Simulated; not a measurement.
**Run report: Al16CuP16, nudged elastic band (part 4 of 4)**

The same run, continued: Al16CuP16 (defect cell, 33 atoms in the cell); DFT PBEsol, scalar-relativistic, plane waves, PAW, spin-polarised; cutoff 420 eV, 2×2×2 k-mesh, Gaussian smearing of 0.02 eV, collinear spins. The structure derives from a Materials Project entry. It belongs to a series of runs on one base structure; here: climbing-image band for the jump of Cu by 3.17 A.

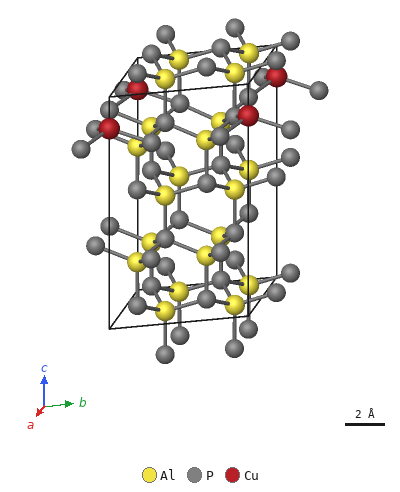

*The structure as given in the input (ball-and-stick view of the cell of the calculation, seen slightly off an axis; bonded neighbours outside the cell are drawn too).*

Output, continued
```
  k-point 7 ↓: bands = ["-106.4311", "-64.0531", "-64.0531", "-63.8252", "-5.7285", "-5.5839", "-5.4249", "-5.4092", "-4.7437", "-4.6802", "-4.5616", "-4.5112", "-4.5001", "-4.4988", "-4.4061", "-4.3942", "-4.0376", "-4.0193", "-3.8956", "-3.8946", "-0.1279", "-0.0440", "0.1385", "0.2111", "0.2340", "0.5099", "0.5791", "0.6383", "0.6684", "0.7192", "0.8268", "0.8677", "1.5311", "1.6651", "1.8274", "1.9655", "2.0241", "2.0660", "2.1965", "2.2395", "2.2600", "2.2780", "2.3778", "2.4329", "2.4388", "2.4919", "2.5378", "2.6366", "2.6832", "2.8109", "2.9029", "3.0711", "3.1426", "3.1937", "3.2301", "3.4123", "3.4489", "3.7561", "3.8721", "3.9117", "3.9590", "4.0052", "4.1557", "4.2454", "4.3011", "4.4652", "4.5095", "4.5438", "4.6841", "4.6899", "4.6942", "4.7567", "5.0068", "7.2719", "7.6761", "7.8734", "7.9214", "8.1381", "8.4956", "8.5764", "8.6452", "8.6623", "8.7439", "8.7963", "8.8226", "8.8816", "8.8943", "8.9184", "9.0099", "9.2873", "9.3883", "9.4480", "9.4748", "10.1194", "10.1532", "10.2475", "10.2909", "10.3492", "10.3850", "10.3969", "10.4146", "10.5476", "10.7289", "10.7797", "10.8072", "10.8334", "10.9622"]
this run last wrote the band of iteration 5 to [file]
--- NEB band (5 images, 5 band iterations, 200 SCF iterations, 71 more in tests of the images' electronic states and relaxations of end points) ---
  forward barrier  = 0.450019 eV
  backward barrier = 0.450019 eV
  lagrangian_above_aufbau_ev (what the smearing adds, to first order; not taken off the barriers): saddle image -0.001138 eV, end points -0.002124 and -0.002124 eV
  climbing image's point = of an order that was not read
  energies are F+E_penalty+E_count in eV, relative to image 0
  image     s (Å)  Δ vs image 0  max|band force component| (eV/Å)     M (μB)  M_abs (μB)
      0    0.0000      0.000000                                 —    +0.5000      0.5300
      1    0.9290      0.151879                          3.328e-2    +0.0000      0.0000
  *   2    1.8580      0.450019                          3.285e-2    +0.0002      0.0002
      3    2.5450      0.215156                          1.814e-2    +0.5000      0.5215
      4    3.2319      0.000000                                 —    +0.5000      0.5300
  climbing-image geometry (image 2):
  cell:  # Å, volume = 654.9962 Å³
    - [3.8616872883, 6.6886385864, 0.0]
    - [3.8616872884, -6.6886385864, 0.0]
    - [0.0, 0.0, -12.6792607023]
  atoms:
    - { symbol: Al, position: [0.1670802864328, 0.33414831538071404, 0.5009536552245528] }
    - { symbol: Al, position: [0.16689078324729167, 0.3337676300055779, 0.9987055226530545] }
    - { symbol: Al, position: [0.16708022504898828, 0.8329114746085448, 0.5009541124501782] }
    - { symbol: Al, position: [0.16689030368685442, 0.833098768311193, 0.9987057862067796] }
    - { symbol: Al, position: [0.6666685699062063, 0.3333259395122848, 0.4960441744045123] }
    - { symbol: Al, position: [0.6666673334809379, 0.333320648763262, 1.010805092349629] }
    - { symbol: Al, position: [0.6658433697290039, 0.8329114068903747, 0.5009539573399213] }
    - { symbol: Al, position: [0.6662224197693617, 0.8330987780193626, 0.9987057140462064] }
    - { symbol: Al, position: [0.33333473835664973, 0.6666562084139467, 0.2499499298592717] }
    - { symbol: Al, position: [0.33333471207447163, 0.666654801862147, 0.7472217380507196] }
    - { symbol: Al, position: [0.33113253738816256, 0.16555479302428305, 0.2507302677081061] }
    - { symbol: Al, position: [0.3519076381552041, 0.175941882828645, 0.7501440131628688] }
    - { symbol: Al, position: [0.8344353137356566, 0.6688572297958082, 0.25073000173537535] }
    - { symbol: Al, position: [0.8240421032647204, 0.6480702395955104, 0.7501467676080746] }
    - { symbol: Al, position: [0.8344358220958246, 0.16555462632279028, 0.2507304572014838] }
    - { symbol: Al, position: [0.8240508371170884, 0.1759392589487267, 0.7501428418155236] }
    - { symbol: P, position: [0.16701071451656518, 0.33400774175263637, 0.3132991636661248] }
    - { symbol: P, position: [0.1660723042308848, 0.33212829353779744, 0.8098674482624846] }
    - { symbol: P, position: [0.1670099767058979, 0.8329799316167921, 0.3132993979897046] }
    - { symbol: P, position: [0.16606942601320063, 0.8339154682036907, 0.8098680007923971] }
    - { symbol: P, position: [0.6666679553040586, 0.3333224907415159, 0.3091444108724429] }
    - { symbol: P, position: [0.6666655869906649, 0.33331176883784897, 0.8237460603910894] }
    - { symbol: P, position: [0.6659832053962755, 0.832979714450245, 0.3132993393525928] }
    - { symbol: P, position: [0.6678607149448107, 0.83391464781544, 0.8098678809273457] }
    - { symbol: P, position: [0.3333346383467931, 0.6666553254350109, 0.061107725603081864] }
    - { symbol: P, position: [0.3333345635966108, 0.6666569905579545, 0.5616818888249476] }
    - { symbol: P, position: [0.3297952914056165, 0.16488561860368509, 0.0630521198298545] }
    - { symbol: P, position: [0.3345403819001027, 0.16726044313170876, 0.5630237037050658] }
    - { symbol: P, position: [0.8351033913262722, 0.6701929197952836, 0.0630518592943159] }
    - { symbol: P, position: [0.8327326251241336, 0.6654534293023612, 0.5630256954781054] }
    - { symbol: P, position: [0.8351042069719887, 0.16488560257433038, 0.06305228361664701] }
    - { symbol: P, position: [0.8327316708139332, 0.16726065672993007, 0.563022836047596] }
    - { symbol: Cu, position: [-1.5136270299389156e-6, -2.4799369400451303e-5, 0.7189855220299505] }
```

The last band as extended XYZ (Å, eV, eV/Å)
```
33
Lattice="3.8617 6.6886 0.0000 3.8617 -6.6886 0.0000 0.0000 0.0000 -12.6793" Properties=species:S:1:pos:R:3:forces:R:3 image=0 energy=-26837.89630
Al    1.9226   -1.1099   -6.3189   -0.0003  -0.0001  -0.0001
Al    1.9126   -1.1042  -12.6960    0.0001   0.0002  -0.0006
Al    3.8617   -4.4686   -6.3189    0.0000  -0.0005   0.0001
Al    3.8617   -4.4797  -12.6961    0.0000  -0.0005  -0.0001
Al    3.8617    2.2297   -6.3444    0.0000   0.0000   0.0003
Al    3.8617    2.2296  -12.7149    0.0000  -0.0004   0.0004
Al    5.8008   -1.1099   -6.3189    0.0003  -0.0001  -0.0001
Al    5.8108   -1.1042  -12.6960   -0.0001   0.0002  -0.0006
Al    3.8617   -2.2295   -3.1492    0.0000   0.0002   0.0004
Al    3.8617   -2.2293   -9.4143    0.0000  -0.0002   0.0007
Al    1.9358    1.1176   -3.1748    0.0012   0.0008  -0.0009
Al    1.9537    1.1281   -9.4973    0.0003   0.0003  -0.0003
Al    5.7876    1.1176   -3.1748   -0.0012   0.0008  -0.0009
Al    5.7697    1.1281   -9.4974   -0.0004   0.0003  -0.0003
Al    3.8617    4.4534   -3.1749    0.0000  -0.0015  -0.0010
Al    3.8617    4.4330   -9.4975    0.0000  -0.0005   0.0000
P     1.9306   -1.1146   -3.9513   -0.0003   0.0002   0.0000
P     1.9586   -1.1305  -10.3048    0.0012  -0.0010   0.0010
P     3.8617   -4.4594   -3.9513    0.0000  -0.0005  -0.0001
P     3.8617   -4.4269  -10.3047    0.0000   0.0019   0.0007
P     3.8617    2.2295   -3.9806    0.0000   0.0001  -0.0005
P     3.8617    2.2297  -10.3324    0.0000   0.0001  -0.0007
P     5.7928   -1.1146   -3.9513    0.0003   0.0002   0.0000
P     5.7648   -1.1305  -10.3048   -0.0012  -0.0009   0.0009
P     3.8617   -2.2292   -0.7776    0.0000  -0.0003   0.0009
P     3.8617   -2.2296   -7.0664    0.0000   0.0005   0.0010
P     1.9375    1.1187   -0.8058   -0.0011  -0.0005   0.0011
P     1.9279    1.1132   -7.1302    0.0001   0.0001  -0.0008
P     5.7859    1.1187   -0.8058    0.0011  -0.0005   0.0011
P     5.7954    1.1132   -7.1303   -0.0001   0.0001  -0.0008
P     3.8617    4.4513   -0.8059    0.0000   0.0017   0.0012
P     3.8617    4.4626   -7.1304    0.0000  -0.0001  -0.0006
Cu    0.0000    0.0003  -10.9451    0.0000  -0.0003  -0.0011
33
Lattice="3.8617 6.6886 0.0000 3.8617 -6.6886 0.0000 0.0000 0.0000 -12.6793" Properties=species:S:1:pos:R:3:forces:R:3 image=1 energy=-26837.74442
Al    1.9211   -1.1091   -6.3489   -0.0118   0.0068   0.0107
Al    1.9326   -1.1157  -12.6858   -0.0073   0.0042   0.0065
Al    3.8617   -4.4702   -6.3489    0.0000  -0.0136   0.0107
Al    3.8617   -4.4569  -12.6858    0.0000  -0.0084   0.0065
Al    3.8617    2.2296   -6.2725    0.0000   0.0000   0.0342
Al    3.8617    2.2296  -12.8038    0.0000   0.0000   0.0241
Al    5.8022   -1.1091   -6.3489    0.0118   0.0068   0.0107
Al    5.7907   -1.1157  -12.6858    0.0073   0.0042   0.0065
Al    3.8617   -2.2295   -3.1893    0.0000   0.0000  -0.0016
Al    3.8617   -2.2294   -9.4265    0.0000   0.0000   0.0396
Al    1.9154    1.1060   -3.1705    0.0011   0.0007   0.0224
Al    2.0209    1.1669   -9.4676   -0.0033  -0.0019   0.0077
Al    5.8079    1.1060   -3.1705   -0.0011   0.0007   0.0224
Al    5.7024    1.1669   -9.4676    0.0034  -0.0019   0.0077
Al    3.8617    4.4770   -3.1705    0.0000  -0.0013   0.0224
Al    3.8617    4.3552   -9.4676    0.0000   0.0038   0.0077
P     1.9281   -1.1131   -3.9787   -0.0015   0.0009   0.0131
P     1.9645   -1.1341  -10.3043    0.0259  -0.0149  -0.0388
P     3.8617   -4.4621   -3.9787    0.0000  -0.0017   0.0131
P     3.8617   -4.4201  -10.3043    0.0000   0.0298  -0.0388
P     3.8617    2.2296   -3.9076    0.0000   0.0000   0.0121
P     3.8617    2.2297  -10.4162    0.0000   0.0000   0.0549
P     5.7952   -1.1131   -3.9787    0.0015   0.0009   0.0131
P     5.7588   -1.1341  -10.3043   -0.0259  -0.0149  -0.0388
P     3.8617   -2.2294   -0.8081    0.0000   0.0000  -0.0011
P     3.8617   -2.2295   -7.0865    0.0000   0.0000   0.0551
P     1.9123    1.1042   -0.7971   -0.0090  -0.0052   0.0167
P     1.9499    1.1259   -7.1204    0.0043   0.0025   0.0295
P     5.8110    1.1042   -0.7971    0.0090  -0.0052   0.0167
P     5.7734    1.1259   -7.1204   -0.0043   0.0025   0.0295
P     3.8617    4.4805   -0.7971    0.0000   0.0104   0.0167
P     3.8617    4.4371   -7.1204    0.0000  -0.0049   0.0295
Cu    0.0000    0.0001  -10.0401    0.0000   0.0000  -0.4211
33
Lattice="3.8617 6.6886 0.0000 3.8617 -6.6886 0.0000 0.0000 0.0000 -12.6793" Properties=species:S:1:pos:R:3:forces:R:3 image=2 energy=-26837.44628
Al    1.9356   -1.1175   -6.3517   -0.0095   0.0055   0.0001
Al    1.9334   -1.1162  -12.6628   -0.0124   0.0072   0.0085
Al    3.8617   -4.4535   -6.3517    0.0000  -0.0110   0.0001
Al    3.8616   -4.4560  -12.6629    0.0000  -0.0143   0.0085
Al    3.8617    2.2296   -6.2895    0.0000   0.0000   0.0050
Al    3.8616    2.2296  -12.8163    0.0000   0.0000  -0.0208
Al    5.7877   -1.1175   -6.3517    0.0095   0.0055   0.0001
Al    5.7899   -1.1162  -12.6629    0.0124   0.0072   0.0085
Al    3.8617   -2.2295   -3.1692    0.0000   0.0000   0.0047
Al    3.8616   -2.2295   -9.4742    0.0000   0.0000  -0.0137
Al    1.9181    1.1075   -3.1791    0.0054   0.0031   0.0023
Al    2.0384    1.1770   -9.5113    0.0248   0.0144   0.0002
Al    5.8052    1.1075   -3.1791   -0.0054   0.0031   0.0023
Al    5.6848    1.1770   -9.5113   -0.0248   0.0143   0.0002
Al    3.8617    4.4739   -3.1791    0.0000  -0.0062   0.0023
Al    3.8616    4.3350   -9.5113    0.0000  -0.0287   0.0001
P     1.9348   -1.1170   -3.9724    0.0013  -0.0008   0.0007
P     1.9239   -1.1107  -10.2685    0.0077  -0.0045   0.0080
P     3.8616   -4.4544   -3.9724    0.0000   0.0015   0.0007
P     3.8616   -4.4670  -10.2685    0.0000   0.0089   0.0080
P     3.8617    2.2296   -3.9197    0.0000   0.0000   0.0020
P     3.8616    2.2297  -10.4445    0.0000   0.0000  -0.0158
P     5.7885   -1.1170   -3.9724   -0.0013  -0.0008   0.0007
P     5.7994   -1.1107  -10.2685   -0.0077  -0.0045   0.0080
P     3.8616   -2.2295   -0.7748    0.0000   0.0000   0.0057
P     3.8617   -2.2295   -7.1217    0.0000   0.0000   0.0182
P     1.9103    1.1030   -0.7995   -0.0002  -0.0001  -0.0006
P     1.9378    1.1189   -7.1387   -0.0030  -0.0017  -0.0063
P     5.8130    1.1030   -0.7995    0.0002  -0.0001  -0.0006
P     5.7855    1.1189   -7.1387    0.0030  -0.0017  -0.0064
P     3.8616    4.4829   -0.7995    0.0000   0.0002  -0.0006
P     3.8617    4.4511   -7.1387    0.0000   0.0034  -0.0063
Cu   -0.0001    0.0002   -9.1162    0.0000  -0.0001  -0.0236
33
Lattice="3.8617 6.6886 0.0000 3.8617 -6.6886 0.0000 0.0000 0.0000 -12.6793" Properties=species:S:1:pos:R:3:forces:R:3 image=3 energy=-26837.68115
Al    1.9359   -1.1177   -6.3349    0.0160  -0.0092   0.0058
Al    1.9358   -1.1176  -12.6634    0.0090  -0.0052  -0.0077
Al    3.8616   -4.4531   -6.3349    0.0000   0.0184   0.0058
Al    3.8616   -4.4533  -12.6634    0.0000   0.0104  -0.0077
Al    3.8616    2.2296   -6.2980    0.0000   0.0000  -0.0113
Al    3.8616    2.2296  -12.7423    0.0000   0.0000   0.0530
Al    5.7874   -1.1177   -6.3349   -0.0160  -0.0092   0.0058
Al    5.7875   -1.1176  -12.6634   -0.0090  -0.0052  -0.0077
Al    3.8616   -2.2295   -3.1630    0.0000   0.0000   0.0003
Al    3.8616   -2.2295   -9.5065    0.0000   0.0000  -0.0293
Al    1.9234    1.1105   -3.1616   -0.0105  -0.0061   0.0004
Al    1.9662    1.1353   -9.5360   -0.0529  -0.0305  -0.0527
Al    5.7999    1.1106   -3.1616    0.0105  -0.0061   0.0004
Al    5.7569    1.1353   -9.5360    0.0529  -0.0306  -0.0527
Al    3.8616    4.4677   -3.1616    0.0000   0.0121   0.0004
Al    3.8616    4.4183   -9.5360    0.0000   0.0611  -0.0527
P     1.9321   -1.1155   -3.9598   -0.0096   0.0055  -0.0156
P     1.9324   -1.1157  -10.2858    0.0129  -0.0074  -0.0402
P     3.8616   -4.4575   -3.9598    0.0000  -0.0111  -0.0156
P     3.8616   -4.4572  -10.2857    0.0000   0.0149  -0.0402
P     3.8616    2.2296   -3.9254    0.0000   0.0000  -0.0146
P     3.8616    2.2297  -10.3680    0.0000   0.0000   0.0233
P     5.7912   -1.1154   -3.9598    0.0096   0.0055  -0.0156
P     5.7908   -1.1156  -10.2857   -0.0129  -0.0074  -0.0402
P     3.8616   -2.2295   -0.7881    0.0000   0.0000  -0.0443
P     3.8616   -2.2295   -7.1309    0.0000   0.0000  -0.0199
P     1.9175    1.1072   -0.7884    0.0057   0.0033  -0.0123
P     1.9279    1.1132   -7.1432   -0.0123  -0.0071  -0.0300
P     5.8057    1.1072   -0.7884   -0.0057   0.0033  -0.0123
P     5.7953    1.1132   -7.1432    0.0123  -0.0071  -0.0300
P     3.8616    4.4745   -0.7884    0.0000  -0.0066  -0.0123
P     3.8616    4.4625   -7.1432    0.0000   0.0142  -0.0300
Cu   -0.0002    0.0002   -8.4446    0.0000   0.0000   0.4999
33
Lattice="3.8617 6.6886 0.0000 3.8617 -6.6886 0.0000 0.0000 0.0000 -12.6793" Properties=species:S:1:pos:R:3:forces:R:3 image=4 energy=-26837.89630
Al    1.9534   -1.1278   -6.3277    0.0004  -0.0002   0.0000
Al    1.9358   -1.1176  -12.6844    0.0013  -0.0008  -0.0010
Al    3.8616   -4.4327   -6.3275   -0.0001   0.0005  -0.0003
Al    3.8617   -4.4534  -12.6843    0.0000   0.0014  -0.0009
Al    3.8615    2.2297   -6.2444    0.0002  -0.0001   0.0007
Al    3.8617    2.2296  -12.6587   -0.0002   0.0001   0.0004
Al    5.7696   -1.1279   -6.3275   -0.0005  -0.0001  -0.0003
Al    5.7876   -1.1176  -12.6843   -0.0013  -0.0007  -0.0009
Al    3.8616   -2.2295   -3.1746    0.0000   0.0000   0.0003
Al    3.8617   -2.2295   -9.5451    0.0003  -0.0002   0.0004
Al    1.9225    1.1101   -3.1491    0.0000  -0.0003  -0.0001
Al    1.9126    1.1042   -9.5262   -0.0002   0.0002  -0.0006
Al    5.8007    1.1100   -3.1491    0.0004  -0.0003   0.0000
Al    5.8103    1.1045   -9.5263    0.0004  -0.0002  -0.0001
Al    3.8616    4.4687   -3.1491    0.0002   0.0002  -0.0001
Al    3.8617    4.4802   -9.5262   -0.0002   0.0000  -0.0006
P     1.9278   -1.1130   -3.9606    0.0000   0.0000  -0.0006
P     1.9376   -1.1187  -10.3154   -0.0014   0.0008   0.0012
P     3.8616   -4.4624   -3.9604    0.0000   0.0002  -0.0008
P     3.8616   -4.4514  -10.3153   -0.0001  -0.0012   0.0011
P     3.8617    2.2295   -3.8966   -0.0004   0.0003   0.0010
P     3.8614    2.2297  -10.2870    0.0002  -0.0002   0.0009
P     5.7954   -1.1131   -3.9604   -0.0001  -0.0001  -0.0008
P     5.7858   -1.1185  -10.3153    0.0010   0.0007   0.0011
P     3.8617   -2.2296   -0.8108   -0.0001   0.0001  -0.0005
P     3.8615   -2.2294   -7.1626   -0.0001   0.0001  -0.0008
P     1.9305    1.1146   -0.7815   -0.0004  -0.0001   0.0000
P     1.9584    1.1309   -7.1350    0.0014   0.0006   0.0009
P     5.7928    1.1146   -0.7815    0.0004  -0.0002  -0.0001
P     5.7647    1.1309   -7.1349   -0.0017   0.0009   0.0007
P     3.8617    4.4594   -0.7815   -0.0001   0.0004   0.0000
P     3.8615    4.4272   -7.1350    0.0002  -0.0015   0.0009
Cu   -0.0003    0.0002   -7.7753    0.0002  -0.0001  -0.0011
```

Timing: the PBEsol path search behind this (33 atoms in its input) took 4.4 min on 4 threads of AMD EPYC 9R45 (Zen 5), with a peak memory of 4.8 GiB. Command: `dft run input.yaml --threads 4 --pin off --max-ram 10240MiB --backend cpu --events-out ev --progress --plain --runs-dir out`. The host was shared, and the program was a development build.
